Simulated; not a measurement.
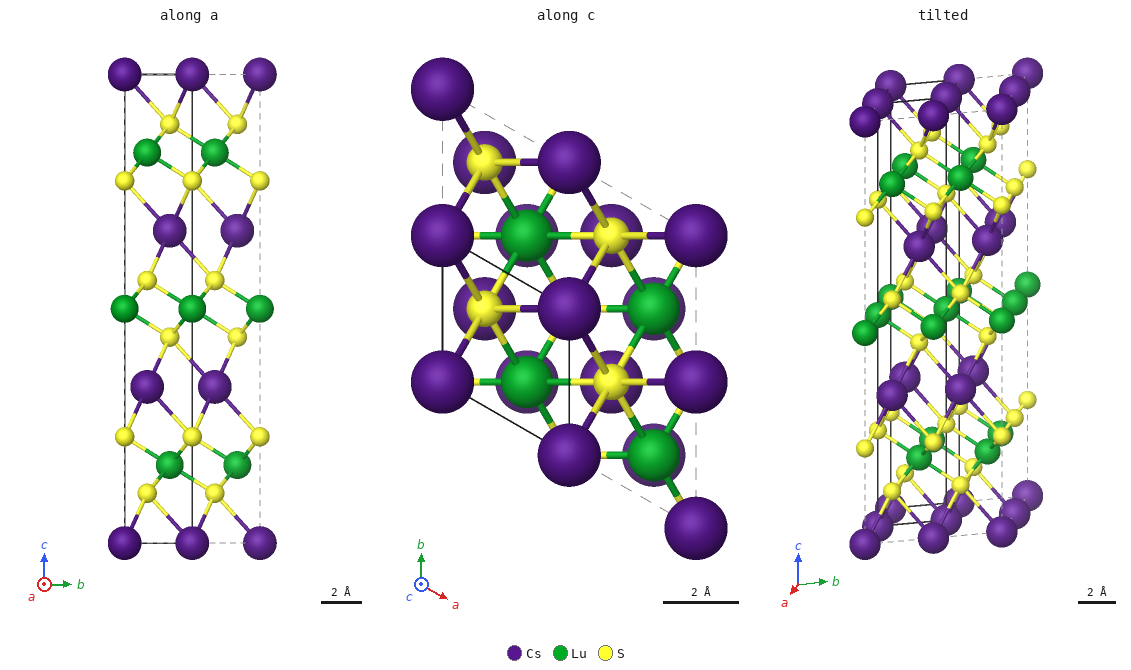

Ball-and-stick drawing of the structure, looking along the a axis, along the c axis and slightly off an axis. One conventional unit cell is drawn solid; the view covers 2×2×1 cells. Cell: a = 3.952 Å, b = 3.952 Å, c = 23.717 Å, α = 90.00°, β = 90.00°, γ = 120.00°.

- The structure is one of CsLuS$_{2}$.
- The symmetry is that of R-3m (No. 166), on a rhombohedral (trigonal R) lattice.
- Content of the cell: 3 Cs, 3 Lu, 6 S (Z = 3).
- Each Cs has six S at about 3.4 Å. Each Lu has six S in an octahedral arrangement at about 2.7 Å. The neighbours of S are three Lu and three Cs in a distorted octahedral arrangement (about 2.7 Å to Lu, 3.4 Å to Cs).
- With all bonds counted the structure is a three-dimensional framework. Leaving out the bonds to Cs, what remains is LuS2 layers parallel to (001).

The cell started as a structure listed in the Materials Project. Earlier steps of the study may have refined or changed the cell and positions. It was set up as input for a calculation with the program.

Time and hardware: the PBEsol phonon run behind this was stopped at its time limit after 9.3 min of wall time on 2 threads of Arm Neoverse N1, with a peak memory of 1.5 GiB. The host was shared with other jobs. The program was a development build.
